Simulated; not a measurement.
```xyz
15
Lattice="4.0811 0.0000 0.0000 -2.0405 3.5343 0.0000 0.0000 0.0000 30.0105" Properties=species:S:1:pos:R:3 pbc="T T T"
Ge    0.0000    2.3562    7.9822
Ge    0.0000    0.0000   17.9856
Ge    2.0406    1.1781   27.9893
Sb    0.0000    2.3562    1.9000
Sb    0.0000    0.0000   11.9033
Sb    2.0406    1.1781   21.9070
Te    2.0406    1.1781    9.9326
Te    0.0000    2.3562   19.9362
Te    0.0000    0.0000   29.9396
Te    2.0406    1.1781    3.7333
Te    0.0000    2.3562   13.7367
Te    0.0000    0.0000   23.7404
Te    0.0000    0.0000    6.4625
Te    2.0406    1.1781   16.4658
Te    0.0000    2.3562   26.4695
```

Space group R3m; a cell that goes back to a database of computed crystals (as listed there, or changed since), not necessarily the ambient phase; computed without spin polarisation; PAW files of the earlier set (soft_1).

Theory: DFT PBEsol, scalar-relativistic, plane waves, PAW.

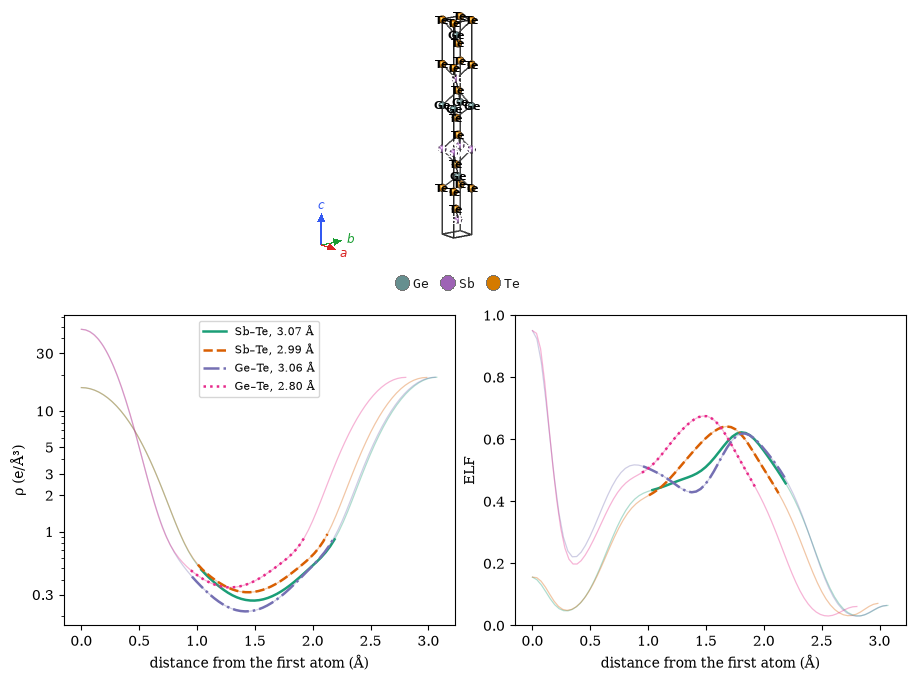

GeSbTe$_{3}$. Valence charge density (pseudo) and electron localisation function along straight lines between neighbouring atoms. Thin, pale parts lie inside the atomic spheres. The structure is drawn too.

Core electrons are frozen (PAW), and the valence fields are smoothed inside the atomic spheres.

> What can be read from the curves?

Sb–Te (3.07 Å): ρ at the midpoint is about 0.27 e/Å³; the ELF peaks at about 0.60 in the valence shell of Te, 1.3 Å from its nucleus, and is about 0.50 at the midpoint.
Sb–Te (2.99 Å): ρ at the midpoint is about 0.32 e/Å³; the ELF peaks at about 0.65 in the valence shell of Te, 1.3 Å from its nucleus, and is about 0.60 at the midpoint.
Ge–Te (3.06 Å): ρ at the midpoint is about 0.23 e/Å³; the ELF is about 0.45 at the midpoint.
Ge–Te (2.80 Å): ρ is about 0.36 e/Å³ halfway; the ELF peaks at about 0.65 in the valence shell of Te, 1.3 Å from its nucleus, and is about 0.65 at the midpoint.

The PBEsol cell relaxation behind this (5 atoms in its input) took 21 min on 2 threads of Arm Neoverse N1, with a peak memory of 1.1 GiB. Command: `dft run input.yaml --threads 2 --pin off --max-ram 4096MiB --backend cpu --events-out ev --progress --plain --runs-dir out`. The host was shared, and the program was a development build.
